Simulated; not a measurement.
ZnO (slab)

Input file:

```
crystal:
  lattice:
    - [3.2300563402, 0.0, 0.0]
    - [-1.6150281701, 2.7973108462, 0.0]
    - [0.0, 0.0, 28.6666317632]
  atoms:
    - { symbol: O, position: [0.3333333333, 0.6666666667, 0.2616282255] }
    - { symbol: Zn, position: [0.6666666667, 0.3333333333, 0.2836475183] }
    - { symbol: O, position: [0.6666666667, 0.3333333333, 0.3525730768] }
    - { symbol: Zn, position: [0.3333333333, 0.6666666667, 0.3745923695] }
    - { symbol: O, position: [0.3333333333, 0.6666666667, 0.443517928] }
    - { symbol: Zn, position: [0.6666666667, 0.3333333333, 0.4655372208] }
    - { symbol: O, position: [0.6666666667, 0.3333333333, 0.5344627792] }
    - { symbol: Zn, position: [0.3333333333, 0.6666666667, 0.556482072] }
    - { symbol: O, position: [0.3333333333, 0.6666666667, 0.6254076305] }
    - { symbol: Zn, position: [0.6666666667, 0.3333333333, 0.6474269232] }
    - { symbol: O, position: [0.6666666667, 0.3333333333, 0.7163524817] }
    - { symbol: Zn, position: [0.3333333333, 0.6666666667, 0.7383717745] }
basis:
  ecutwfc: 420
kpoints:
  mp_grid: { grid: [9, 9, 1] }
hamiltonian:
  xc: lda
scf:
  occupations: { method: gaussian, width: 0.05 }
output:
  forces: true
  stress: true
  eigenvalues: true
  write_density: true
  write_potential: true
  elf: true
  volumetric_format: npy
efield:
  axis: 3
  dipole_correction: true
  ramp_width: 0.04
```

Launched as:

```sh
dft run input.yaml --threads 1 --pin off --max-ram 3072MiB --backend cpu --events-out ev --progress --plain --runs-dir out
```

Not relaxed (largest force component 1.5 eV/Å).

Level of theory: DFT LDA, scalar-relativistic, plane waves, PAW.

The density is the valence pseudo-density of a PAW calculation; it isn't the true density close to the nuclei.

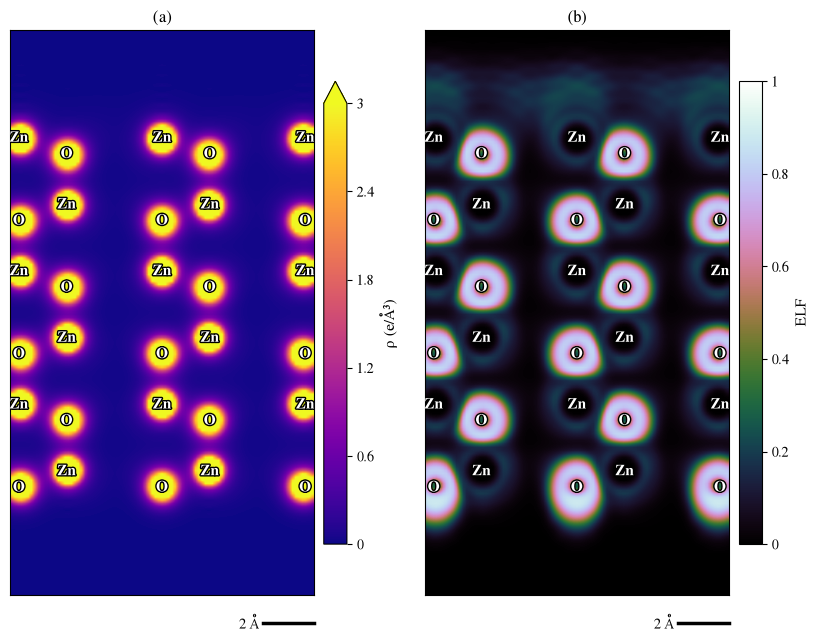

Figure 1. (a) valence charge density (pseudo); (b) electron localisation function on the (110) plane of the calculation cell, a cut from vacuum to vacuum.

Question: Describe what can be read from this map.

Answer:
- The section cuts through O and Zn sites.
- Zn–O (1.97 Å): ρ is about 0.62 e/Å³ halfway; the ELF peaks at about 0.85 in the valence shell of O, 0.6 Å from its nucleus, and is about 0.25 at the midpoint: no shared electron pair shows on this line.
- The density dies away to nearly zero in the vacuum.
- The ELF also peaks beside O, away from the bonds: lone-pair regions.

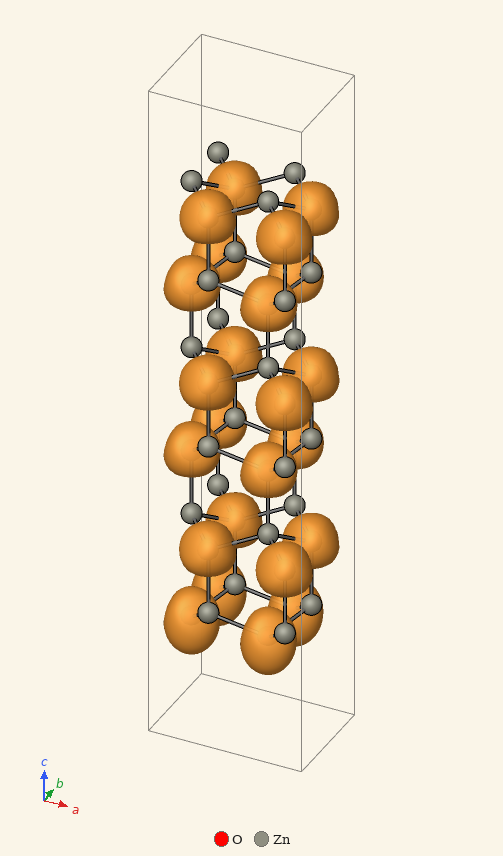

Figure 2. Isosurface of the electron localisation function at 0.65 (orange), seen slightly off an axis. Only the valence region is drawn (cores and ρ < 0.01 e/Å³ removed). Sticks mark near contacts.

Question: Where are the electrons localised?

Answer: The ELF exceeds this value in six regions wrapped around O (the valence shell of each), counted in one cell of 12 atoms. Counts are for one cell; the picture repeats the cell along the surface.

Question: Does the calculation make it a metal, or give it a gap?

Answer: It has no gap at the Fermi level in this calculation.

The LDA single point behind this (12 atoms in its input) took 21 s of wall time on one thread (processor not recorded). The program was a development build.
